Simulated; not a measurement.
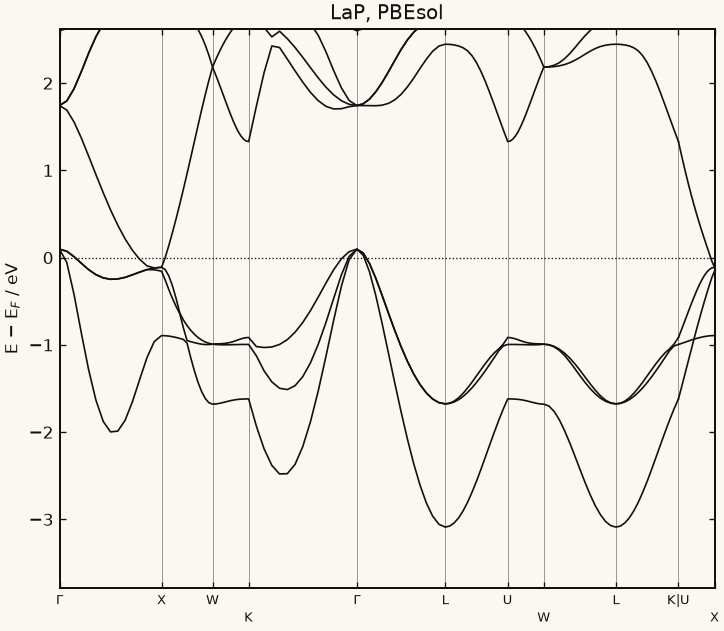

Band structure. Energies are counted from the Fermi level.

Q: What lattice type does the k path imply?

A: A face-centred cubic lattice: the path Γ–X–W–K–Γ–L–U–W–L–K|U–X runs through the special points of its Brillouin zone.

The input:

```yaml
crystal:
  lattice:
    - [0.0, 3.0125, 3.0125]
    - [3.0125, 0.0, 3.0125]
    - [3.0125, 3.0125, 0.0]
  atoms:
    - { symbol: La, position: [0.0, 0.0, 0.0] }
    - { symbol: P, position: [0.5, 0.5, 0.5] }
hamiltonian:
  xc: pbesol
  pseudopotentials: { kind: paw }
kpoints:
  mp_grid: { grid: [8, 8, 8] }
  band_path:
    path:
      - [[0.0, 0.0, 0.0], [0.5, 0.0, 0.5], [0.5, 0.25, 0.75], [0.375, 0.375, 0.75], [0.0, 0.0, 0.0], [0.5, 0.5, 0.5], [0.625, 0.25, 0.625], [0.5, 0.25, 0.75], [0.5, 0.5, 0.5], [0.375, 0.375, 0.75]]
      - [[0.625, 0.25, 0.625], [0.5, 0.0, 0.5]]
    npoints: 14
scf:
  occupations: { method: fermi_dirac, width: 0.05 }
  n_extra_bands: 6
output:
  forces: true
  stress: true
  eigenvalues: true
  fatbands: false
  write_density: true
  write_potential: true
  elf: true
  volumetric_format: npy
```

System: rocksalt LaP, space group Fm-3m (No. 225), 2 atoms in the primitive cell.

Level of theory: PBEsol, built-in PAW, no spin polarisation, no spin-orbit coupling, 8×8×8 k mesh, 420 eV cutoff, Fermi-Dirac smearing of 0.05 eV.

Q: Does this material conduct, going by its bands?

A: A metal: bands cross the Fermi level along this path.

Q: Which levels at W lie nearest to the Fermi level?

A: At W the nearest levels lie 0.99 eV below and 2.18 eV above the Fermi level.

Spin-orbit coupling is left out, which matters for La. The bands overlap only a little at an even electron count, and semilocal functionals can close small gaps, so the real material need not be a metal. The PAW data sets were made with another functional.

Run time: the PBEsol band structure behind this (2 atoms in its input) took 0.76 s on 2 threads of AMD EPYC 9R45 (Zen 5), with a peak memory of 0.41 GiB. Launch command: `dft run input.yaml --threads 2 --pin off --max-ram 5632MiB --backend cpu --events-out ev --progress --plain --runs-dir out`. The host was shared, and the program was a development build.
